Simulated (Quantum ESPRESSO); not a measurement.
# ErB2 (P6/mmm) in Quantum ESPRESSO: reference runs

Reference runs on ErB2: the cell as given and a disturbed copy.

Everything below comes from runs of Quantum ESPRESSO 7.5. Logs are shortened: lines on timing, memory, paths and dates and some standing lists are left out, and cuts for length are marked.

### 1 The structure

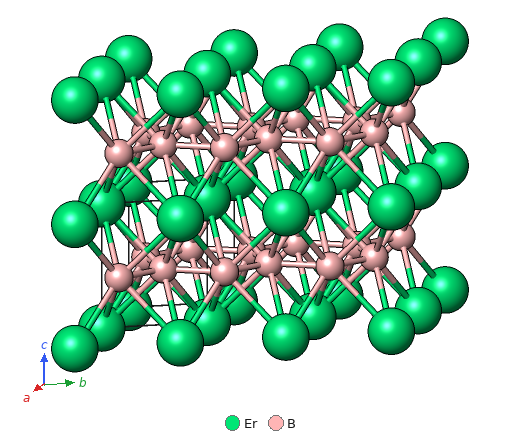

The structure, seen slightly off an axis (erbium green, boron pink).

### 2 Single point, PBEsol, collinear spin, ferromagnetic start

File pw.in:

```
&CONTROL
  calculation = 'scf'
  prefix = 'pwscf'
  outdir = './tmp'
  pseudo_dir = './pseudo'
  tprnfor = .true.
  tstress = .true.
  disk_io = 'low'
/
&SYSTEM
  ibrav = 0
  celldm(1) = 8
  nat = 3
  ntyp = 2
  ecutwfc = 55
  ecutrho = 440
  nbnd = 24
  input_dft = 'pbesol'
  occupations = 'smearing'
  smearing = 'fd'
  degauss = 0.00367493
  nspin = 2
  starting_magnetization(1) = 0.1364
  starting_magnetization(2) = 0
/
&ELECTRONS
  conv_thr = 6d-10
  electron_maxstep = 120
  mixing_beta = 0.3
/
ATOMIC_SPECIES
Er   167.2590 Er.paw.z_22.atompaw.wentzcovitch.v1.2.upf
B     10.8100 b_pbe_v1.4.uspp.F.UPF
CELL_PARAMETERS alat
  0.7747877110966   0.0000000000000   0.0000000000000
 -0.3873938555483   0.6709858403466   0.0000000000000
  0.0000000000000   0.0000000000000   0.8952577515415
ATOMIC_POSITIONS crystal
Er     0.0000000000    0.0000000000    0.0000000000
B      0.6666666667    0.3333333333    0.5000000000
B      0.3333333333    0.6666666667    0.5000000000
K_POINTS automatic
9 9 7 0 0 0
```

File pp_density.in:

```
&INPUTPP
  prefix = 'pwscf'
  outdir = './tmp'
  filplot = 'density.dat'
  plot_num = 0
/
&PLOT
  nfile = 1
  filepp(1) = 'density.dat'
  iflag = 3
  output_format = 6
  fileout = 'density.cube'
/
```

File pp_potential.in:

```
&INPUTPP
  prefix = 'pwscf'
  outdir = './tmp'
  filplot = 'potential.dat'
  plot_num = 11
/
&PLOT
  nfile = 1
  filepp(1) = 'potential.dat'
  iflag = 3
  output_format = 6
  fileout = 'potential.cube'
/
```

File pp_spin.in:

```
&INPUTPP
  prefix = 'pwscf'
  outdir = './tmp'
  filplot = 'spin.dat'
  plot_num = 6
/
&PLOT
  nfile = 1
  filepp(1) = 'spin.dat'
  iflag = 3
  output_format = 6
  fileout = 'spin.cube'
/
```

Potentials or basis: SSSP 1.3 efficiency PBE.

Run with:

```
> OMP_NUM_THREADS=1 mpirun -n 2 pw.x -nk 2 -in pw.in > pw.out
> OMP_NUM_THREADS=1 mpirun -n 1 pp.x -in pp_density.in > pp_density.out
> OMP_NUM_THREADS=1 mpirun -n 1 pp.x -in pp_potential.in > pp_potential.out
> OMP_NUM_THREADS=1 mpirun -n 1 pp.x -in pp_spin.in > pp_spin.out
```

pw.out:

```text
This program is part of the open-source Quantum ESPRESSO suite
     for quantum simulation of materials; please cite
         "P. Giannozzi et al., J. Phys.:Condens. Matter 21 395502 (2009);
         "P. Giannozzi et al., J. Phys.:Condens. Matter 29 465901 (2017);
         "P. Giannozzi et al., J. Chem. Phys. 152 154105 (2020);
     in publications or presentations arising from this work. More details at

     file Er.paw.z_22.atompaw.wentzcovitch.v1.2.upf: wavefunction(s)  6S 0P 5D 0D 4F 0F renormalized

     IMPORTANT: XC functional enforced from input :
     Exchange-correlation= PBESOL
                           (   1   4  10   8   0   0   0)
     Any further DFT definition will be discarded
     Please, verify this is what you really want

     Message from routine setup:
[... 7 lines left out ...]
     --------------------
     sticks:   dense  smooth     PW     G-vecs:    dense   smooth      PW
     Sum        1159     583    169                37193    13191    2227

     Using Slab Decomposition

     bravais-lattice index     =            0
     lattice parameter (alat)  =       8.0000  a.u.
     unit-cell volume          =     238.2946 (a.u.)^3
     number of atoms/cell      =            3
     number of atomic types    =            2
     number of electrons       =        28.00
     number of Kohn-Sham states=           24
     kinetic-energy cutoff     =      55.0000  Ry
     charge density cutoff     =     440.0000  Ry
     scf convergence threshold =      6.0E-10
     mixing beta               =       0.3000
     number of iterations used =            8  plain     mixing
     Exchange-correlation= PBESOL
                           (   1   4  10   8   0   0   0)

     celldm(1)=   8.000000  celldm(2)=   0.000000  celldm(3)=   0.000000
     celldm(4)=   0.000000  celldm(5)=   0.000000  celldm(6)=   0.000000

     crystal axes: (cart. coord. in units of alat)
               a(1) = (   0.774788   0.000000   0.000000 )
               a(2) = (  -0.387394   0.670986   0.000000 )
               a(3) = (   0.000000   0.000000   0.895258 )

     reciprocal axes: (cart. coord. in units 2 pi/alat)
               b(1) = (  1.290676  0.745172 -0.000000 )
               b(2) = (  0.000000  1.490344  0.000000 )
               b(3) = (  0.000000 -0.000000  1.116997 )

     PseudoPot. # 1 for Er read from file:
     Er.paw.z_22.atompaw.wentzcovitch.v1.2.upf
     Pseudo is Projector augmented-wave + core cor, Zval = 22.0
     Generated using ATOMPAW code
     Shape of augmentation charge: BESSEL
     Using radial grid of 1114 points,  8 beta functions with:
                l(1) =   0
                l(2) =   0
                l(3) =   1
                l(4) =   1
                l(5) =   2
                l(6) =   2
                l(7) =   3
                l(8) =   3
     Q(r) pseudized with 0 coefficients

     PseudoPot. # 2 for B  read from file:
     b_pbe_v1.4.uspp.F.UPF
     Pseudo is Ultrasoft + core correction, Zval =  3.0
     Generated by new atomic code, or converted to UPF format
     Using radial grid of  781 points,  4 beta functions with:
                l(1) =   0
                l(2) =   0
                l(3) =   1
                l(4) =   1
     Q(r) pseudized with  8 coefficients,  rinner =    1.100   1.100   1.100

     atomic species   valence    mass     pseudopotential
     Er               22.00   167.25900     Er( 1.00)
     B                 3.00    10.81000     B ( 1.00)

     Starting magnetic structure
     atomic species   magnetization
     Er              0.136
     B               0.000

     24 Sym. Ops., with inversion, found

   Cartesian axes

     site n.     atom                  positions (alat units)
         1        Er     tau(   1) = (   0.0000000   0.0000000   0.0000000  )
         2        B      tau(   2) = (   0.3873939   0.2236619   0.4476289  )
         3        B      tau(   3) = (  -0.0000000   0.4473239   0.4476289  )

     number of k points=    48  Fermi-Dirac smearing, width (Ry)=  0.0037
                       cart. coord. in units 2pi/alat
        k(    1) = (   0.0000000   0.0000000   0.0000000), wk =   0.0017637
        k(    2) = (   0.0000000   0.0000000   0.1595710), wk =   0.0035273
        k(    3) = (   0.0000000   0.0000000   0.3191419), wk =   0.0035273
        k(    4) = (   0.0000000   0.0000000   0.4787129), wk =   0.0035273
        k(    5) = (   0.0000000   0.1655938   0.0000000), wk =   0.0105820
        k(    6) = (   0.0000000   0.1655938   0.1595710), wk =   0.0211640
[... 40 lines left out ...]
        k(   47) = (   0.4302254   0.7451722   0.3191419), wk =   0.0070547
        k(   48) = (   0.4302254   0.7451722   0.4787129), wk =   0.0070547

     Dense  grid:    37193 G-vectors     FFT dimensions: (  45,  45,  48)

     Smooth grid:    13191 G-vectors     FFT dimensions: (  30,  30,  36)

     Generating pointlists ...
     new r_m :   0.2610 (alat units)  2.0883 (a.u.) for type    1
     new r_m :   0.1845 (alat units)  1.4762 (a.u.) for type    2

     Initial potential from superposition of free atoms

     starting charge      27.9952, renormalised to      28.0000
     Starting wfcs are   40 randomized atomic wfcs
     Checking if some PAW data can be deallocated...

     Self-consistent Calculation

     iteration #  1     ecut=    55.00 Ry     beta= 0.30
     Davidson diagonalization with overlap
     ethr =  1.00E-02,  avg # of iterations =  2.5

     Threshold (ethr) on eigenvalues was too large:
     Diagonalizing with lowered threshold

     Davidson diagonalization with overlap
     ethr =  7.06E-04,  avg # of iterations =  1.7

     total energy              =    -890.37605730 Ry
     estimated scf accuracy    <       0.20423710 Ry

     total magnetization       =     2.95 Bohr mag/cell
     absolute magnetization    =     2.95 Bohr mag/cell

     iteration #  2     ecut=    55.00 Ry     beta= 0.30
     Davidson diagonalization with overlap
     ethr =  7.29E-04,  avg # of iterations =  2.3

     total energy              =    -890.21671320 Ry
     estimated scf accuracy    <       1.52300436 Ry

     total magnetization       =     1.36 Bohr mag/cell
     absolute magnetization    =     1.36 Bohr mag/cell
[... 61 lines left out ...]
     iteration #  9     ecut=    55.00 Ry     beta= 0.30
     Davidson diagonalization with overlap
     ethr =  3.11E-05,  avg # of iterations =  1.6

     total energy              =    -890.44432569 Ry
     estimated scf accuracy    <       0.00005272 Ry

     total magnetization       =     2.70 Bohr mag/cell
     absolute magnetization    =     2.80 Bohr mag/cell

     iteration # 10     ecut=    55.00 Ry     beta= 0.30
     Davidson diagonalization with overlap
     c_bands:  1 eigenvalues not converged
     ethr =  1.88E-07,  avg # of iterations =  5.1

     total energy              =    -890.44420675 Ry
     estimated scf accuracy    <       0.00045628 Ry

     total magnetization       =     2.68 Bohr mag/cell
     absolute magnetization    =     2.78 Bohr mag/cell

     iteration # 11     ecut=    55.00 Ry     beta= 0.30
     Davidson diagonalization with overlap
     ethr =  1.88E-07,  avg # of iterations =  2.2

     total energy              =    -890.44427394 Ry
     estimated scf accuracy    <       0.00088626 Ry

     total magnetization       =     2.67 Bohr mag/cell
     absolute magnetization    =     2.77 Bohr mag/cell

     iteration # 12     ecut=    55.00 Ry     beta= 0.30
     Davidson diagonalization with overlap
     ethr =  1.88E-07,  avg # of iterations =  2.5
[... 57 lines left out ...]
     iteration # 18     ecut=    55.00 Ry     beta= 0.30
     Davidson diagonalization with overlap
     ethr =  3.21E-11,  avg # of iterations =  2.1

     total energy              =    -890.44441589 Ry
     estimated scf accuracy    <          7.0E-10 Ry

     total magnetization       =     2.70 Bohr mag/cell
     absolute magnetization    =     2.79 Bohr mag/cell

     iteration # 19     ecut=    55.00 Ry     beta= 0.30
     Davidson diagonalization with overlap
     ethr =  2.51E-12,  avg # of iterations =  1.9

     Magnetic moment per site  (integrated on atomic sphere of radius R)
     atom   1 (R=0.261)  charge= 19.3392  magn=  2.7018
     atom   2 (R=0.185)  charge=  1.5155  magn=  0.0086
     atom   3 (R=0.185)  charge=  1.5155  magn=  0.0086

     End of self-consistent calculation

 ------ SPIN UP ------------

          k = 0.0000 0.0000 0.0000 (  1667 PWs)   bands (ev):

   -34.0987  -8.0850  -7.5758  -7.5758   3.8709  11.7005  12.0430  12.3675
    12.3675  12.7738  12.7738  12.9898  14.0396  14.1535  14.1535  14.2623
    20.6803  20.9573  20.9573  21.2948  21.2948  21.4596  21.4596  23.0131

          k = 0.0000 0.0000 0.1596 (  1637 PWs)   bands (ev):

   -34.0974  -8.1447  -7.5723  -7.5723   4.1486  11.6050  12.0432  12.3325
    12.3325  12.5983  12.7850  12.7850  12.9899  14.3429  14.3429  15.7404
    19.6587  19.6587  20.4614  20.4614  20.7529  22.8435  23.4973  23.4973

          k = 0.0000 0.0000 0.3191 (  1655 PWs)   bands (ev):

   -34.0945  -8.2747  -7.5644  -7.5644   4.8705  10.6924  11.9088  12.0437
    12.2674  12.2674  12.8121  12.8121  12.9899  14.8305  14.8305  17.2654
    18.4493  18.4493  19.3925  19.3925  20.9636  22.4292  25.8143  25.8143
[... 259 lines left out ...]
          k = 0.4302 0.7452 0.3191 (  1635 PWs)   bands (ev):

   -34.0110  -8.2414  -8.2414  -8.0093   8.1764   8.1764  10.7350  11.9498
    12.2707  12.3875  12.3875  12.7881  12.7881  12.8118  14.1987  14.1987
    20.8269  20.8269  21.4575  23.3771  24.0815  24.0815  26.6409  26.6409

          k = 0.4302 0.7452 0.4787 (  1623 PWs)   bands (ev):

   -34.0089  -8.2262  -8.2262  -8.0833   7.9327   7.9327  11.3645  11.9791
    12.2711  12.4349  12.4349  12.7763  12.7763  12.7925  14.1469  14.1469
    21.3659  22.7283  22.7283  22.7984  23.6339  23.6339  25.2014  25.2014

 ------ SPIN DOWN ----------

          k = 0.0000 0.0000 0.0000 (  1667 PWs)   bands (ev):

   -32.9426  -7.2838  -6.7591  -6.7591   3.9217  13.5002  14.2199  14.2199
    14.2261  14.2261  14.3403  14.4766  14.6507  14.7313  14.7313  15.5263
    20.8124  21.1541  21.1541  21.4023  21.4023  21.7565  21.7565  22.9725

          k = 0.0000 0.0000 0.1596 (  1637 PWs)   bands (ev):

   -32.9411  -7.3522  -6.7552  -6.7552   4.2111  12.3368  14.1950  14.1950
    14.2412  14.2412  14.4767  14.6518  14.8312  14.9096  14.9096  16.1412
    19.8330  19.8330  20.6570  20.6570  20.8801  22.8118  23.7275  23.7275

          k = 0.0000 0.0000 0.3191 (  1655 PWs)   bands (ev):

   -32.9379  -7.5003  -6.7464  -6.7464   4.9624  10.7979  14.1644  14.1644
    14.2797  14.2797  14.4767  14.6542  14.9463  15.3633  15.3633  17.4852
    18.6036  18.6036  19.5846  19.5846  21.0785  22.4170  26.0664  26.0664
[... 259 lines left out ...]
          k = 0.4302 0.7452 0.3191 (  1635 PWs)   bands (ev):

   -32.8460  -7.4850  -7.4850  -7.2000   8.2381   8.2381  10.8511  14.0897
    14.0897  14.2365  14.2365  14.2419  14.9456  14.9456  15.0489  15.1425
    21.0187  21.0187  21.7468  23.5504  24.2707  24.2707  26.8301  26.8301

          k = 0.4302 0.7452 0.4787 (  1623 PWs)   bands (ev):

   -32.8436  -7.4673  -7.4673  -7.2823   7.9810   7.9810  11.5272  14.1960
    14.1960  14.2237  14.2471  14.2471  14.8270  14.8270  15.0496  15.1263
    21.6253  22.9738  22.9738  23.0486  23.8220  23.8220  25.3526  25.3526

     the Fermi energy is    14.8156 ev

!    total energy              =    -890.44441589 Ry
     estimated scf accuracy    <          1.1E-10 Ry
     smearing contrib. (-TS)   =      -0.00407209 Ry
     internal energy E=F+TS    =    -890.44034380 Ry

     The total energy is F=E-TS. E is the sum of the following terms:
     one-electron contribution =    -232.31111260 Ry
     hartree contribution      =     122.76093985 Ry
     xc contribution           =     -38.70555054 Ry
     ewald contribution        =    -261.73153506 Ry
     one-center paw contrib.   =    -480.45308545 Ry

     total magnetization       =     2.70 Bohr mag/cell
     absolute magnetization    =     2.79 Bohr mag/cell

     convergence has been achieved in  19 iterations

     Forces acting on atoms (cartesian axes, Ry/au):

     atom    1 type  1   force =     0.00000000    0.00000000    0.00000000
     atom    2 type  2   force =    -0.00000000   -0.00000000    0.00000000
     atom    3 type  2   force =     0.00000000   -0.00000000    0.00000000

     Total force =     0.000000     Total SCF correction =     0.000000

     Computing stress (Cartesian axis) and pressure

          total   stress  (Ry/bohr**3)                   (kbar)     P=      -64.56
  -0.00056135   0.00000000  -0.00000000          -82.58        0.00       -0.00
   0.00000000  -0.00056135  -0.00000000            0.00      -82.58       -0.00
  -0.00000000  -0.00000000  -0.00019395           -0.00       -0.00      -28.53

=------------------------------------------------------------------------------=
   JOB DONE.
=------------------------------------------------------------------------------=
```

It took 55 s on 2 MPI ranks of AMD EPYC 9R45 (Zen 5), shared host; peak memory 0.56 GiB.

What came out:

```
Free energy                                           : -12115.1135 eV
Pressure                                              : -6.5 GPa
Band gap on the k mesh                                : none (metal or under the smearing width)
Net moment                                            : 2.70 μB per cell
Absolute moment                                       : 2.79 μB per cell
Site moments                                          : Er +2.70; B +0.01 μB
Valence electrons inside the program's atomic spheres : Er 19.34; B 1.52
```

Levels at points of the mesh, in eV from the Fermi level:
Spin up:
| k point | band 11 | band 12 | band 13 | band 14 | band 15 | band 16 | band 17 | band 18 | band 19 | band 20 |
| --- | --- | --- | --- | --- | --- | --- | --- | --- | --- | --- |
| (0.00, 0.00, 0.00) | -2.04 | -1.83 | -0.78 | -0.66 | -0.66 | -0.55 | 5.86 | 6.14 | 6.14 | 6.48 |
Spin down:
| k point | band 8 | band 9 | band 10 | band 11 | band 12 | band 13 | band 14 | band 15 | band 16 | band 17 |
| --- | --- | --- | --- | --- | --- | --- | --- | --- | --- | --- |
| (0.00, 0.00, 0.00) | -0.60 | -0.59 | -0.59 | -0.48 | -0.34 | -0.16 | -0.08 | -0.08 | 0.71 | 6.00 |

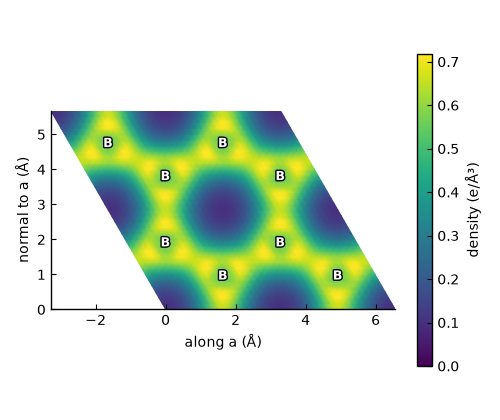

Electron density as the program wrote it (valence pseudo-density) in the ab plane at z = 0.500 (fractional), which holds B.

Caveat: the potentials were made for another functional, which shifts forces and pressure; the magnetic or orbital state may not be the lowest; spin-orbit coupling is left out, which moves the levels of the heavy elements; without U or exact exchange the place of the open f shell is unreliable, which can spoil levels, moments and volumes. The state reached can hang on the start; a lower one may exist.

### 3 Single point, PBEsol, collinear spin, ferromagnetic start (atoms moved at random, drawn with an rms of 0.05 Å)

File pw.in:

```
&CONTROL
  calculation = 'scf'
  prefix = 'pwscf'
  outdir = './tmp'
  pseudo_dir = './pseudo'
  tprnfor = .true.
  tstress = .true.
  disk_io = 'nowf'
/
&SYSTEM
  ibrav = 0
  nat = 3
  ntyp = 2
  ecutwfc = 55
  ecutrho = 440
  nbnd = 24
  input_dft = 'pbesol'
  occupations = 'smearing'
  smearing = 'fd'
  degauss = 0.00367493
  nspin = 2
  starting_magnetization(1) = 0.1364
  starting_magnetization(2) = 0
/
&ELECTRONS
  conv_thr = 6d-10
  electron_maxstep = 120
  mixing_beta = 0.3
/
ATOMIC_SPECIES
Er   167.2590 Er.paw.z_22.atompaw.wentzcovitch.v1.2.upf
B     10.8100 b_pbe_v1.4.uspp.F.UPF
CELL_PARAMETERS angstrom
   3.2800000000    0.0000000000    0.0000000000
  -1.6400000000    2.8405633244    0.0000000000
   0.0000000000    0.0000000000    3.7900000000
ATOMIC_POSITIONS crystal
Er    -0.0033270000    0.0066460000    0.0000080000
B      0.6644790000    0.3271840000    0.4912420000
B      0.3462150000    0.6838030000    0.4932030000
K_POINTS automatic
9 9 7 0 0 0
```

Potentials or basis: SSSP 1.3 efficiency PBE.

Run with:

```
> OMP_NUM_THREADS=1 mpirun -n 2 pw.x -nk 2 -in pw.in > pw.out
```

Wall time 12 min (2 MPI ranks of AMD EPYC 9R45 (Zen 5), shared host); peak memory 0.84 GiB.

The run converged. Its results:

```
Free energy                                           : -12115.1114 eV
Pressure                                              : -5.8 GPa
Largest force                                         : 0.551 eV/Å
Band gap on the k mesh                                : none (metal or under the smearing width)
Net moment                                            : 2.70 μB per cell
Absolute moment                                       : 2.79 μB per cell
Site moments                                          : Er +2.71; B +0.01 μB
Valence electrons inside the program's atomic spheres : Er 19.22; B 1.39
```

Forces in eV/Å, atoms in the order of the input:
```
Er   0.186 -0.013 -0.247
B    0.010  0.521  0.169
B   -0.196 -0.508  0.078
```

Stress tensor (GPa, compression positive):
```
-6.92  0.78 -0.15
 0.78 -8.22  0.02
-0.15  0.02 -2.38
```

Levels at points of the mesh, in eV from the Fermi level:
Spin up:
```
           k point  band 13  band 14  band 15  band 16  band 17  band 18
(0.00, 0.00, 0.00)    -0.97    -0.85    -0.50    -0.38     5.75     5.87
```
Spin down:
| k point | band 10 | band 11 | band 12 | band 13 | band 14 | band 15 | band 16 | band 17 |
| --- | --- | --- | --- | --- | --- | --- | --- | --- |
| (0.00, 0.00, 0.00) | -0.46 | -0.37 | -0.31 | -0.29 | -0.09 | 0.14 | 0.67 | 5.88 |

Caveat: the potentials were made for another functional, which shifts forces and pressure; the magnetic or orbital state may not be the lowest; spin-orbit coupling is left out, which moves the levels of the heavy elements; without U or exact exchange the place of the open f shell is unreliable, which can spoil levels, moments and volumes. The state reached can hang on the start; a lower one may exist.
